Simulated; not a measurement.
# TiOF₂: what the fields show

```
Ti O F
1.0
     3.75530    0.00000    0.00000
     0.00000    3.75530    0.00000
     0.00000    0.00000    3.58327
Ti O F
1 1 2
Direct
  0.00000 0.00000 0.00000
  0.00000 0.00000 0.50000
  0.50000 0.00000 0.00000
  0.00000 0.50000 0.00000
```

Space group P4/mmm; a structure from a database of computed crystals, not necessarily the ambient phase; changed on purpose from its base cell (volume × 0.88, shape and atoms relaxed); computed pressure about 21 GPa in this cell; computed without spin polarisation.

All numbers below come from an electronic-structure code, DFT PBE, scalar-relativistic, plane waves, PAW.

The density is the valence pseudo-density of a PAW calculation; it isn't the true density close to the nuclei.

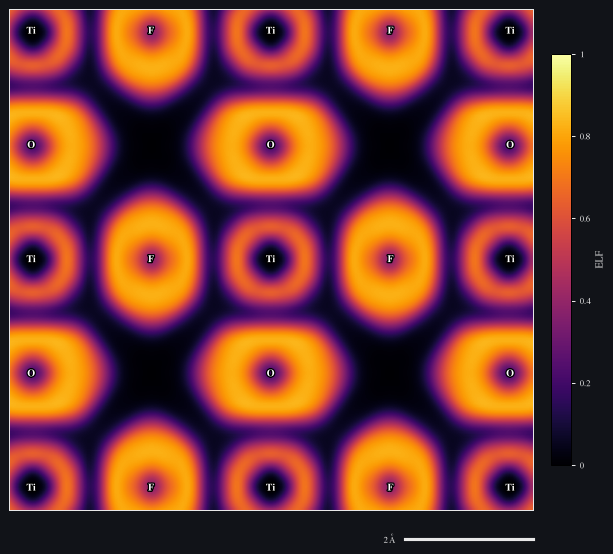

Figure 1. Electron localisation function on the (010) plane of the conventional cell.

> What does the map show?

Atoms in the plane: Ti, O and F. Ti–O (1.79 Å): the ELF peaks at about 0.85 in the valence shell of O, 0.5 Å from its nucleus, and is about 0.25 at the midpoint (no shared electron pair shows on this line). Ti–F (1.88 Å): the ELF peaks at about 0.80 in the valence shell of F, 0.6 Å from its nucleus, and drops to about 0.15 between the two atoms: no shared electron pair shows on this line. The features right at Ti lie inside the PAW spheres, where the map follows smoothed inner orbitals and isn't to be read closely.

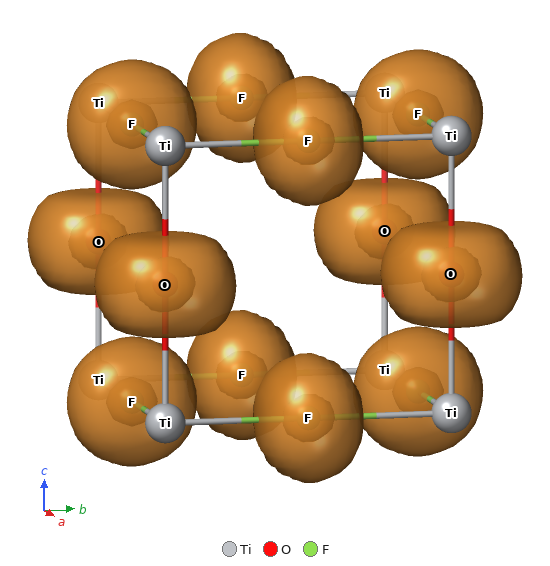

Figure 2. Isosurface of the electron localisation function at 0.7 (orange), seen slightly off an axis. Only the valence region is drawn (cores and ρ < 0.01 e/Å³ removed). Sticks mark near contacts.

> Describe the localisation domains.

At this value the surface marks out two regions wrapped around F (the valence shell of each) and one region wrapped around O (its valence shell), counted in one cell of 4 atoms. Any copies at cell faces, edges or corners count once.

> Does the calculation make it a metal, or give it a gap?

It is gapped, with a Kohn–Sham gap of 2.2 eV on the k-point mesh (the band edges may lie off the mesh, which would make the gap smaller).

The PBE fixed-volume relaxation behind this (4 atoms in its input) took 10 s of wall time on one thread of Intel Xeon 6975P-C (Granite Rapids). Launch command: `dft run input.yaml --threads 1 --pin off --max-ram 2560MiB --backend cpu --events-out ev --progress --plain --runs-dir out`. The host was shared, and the program was a development build.
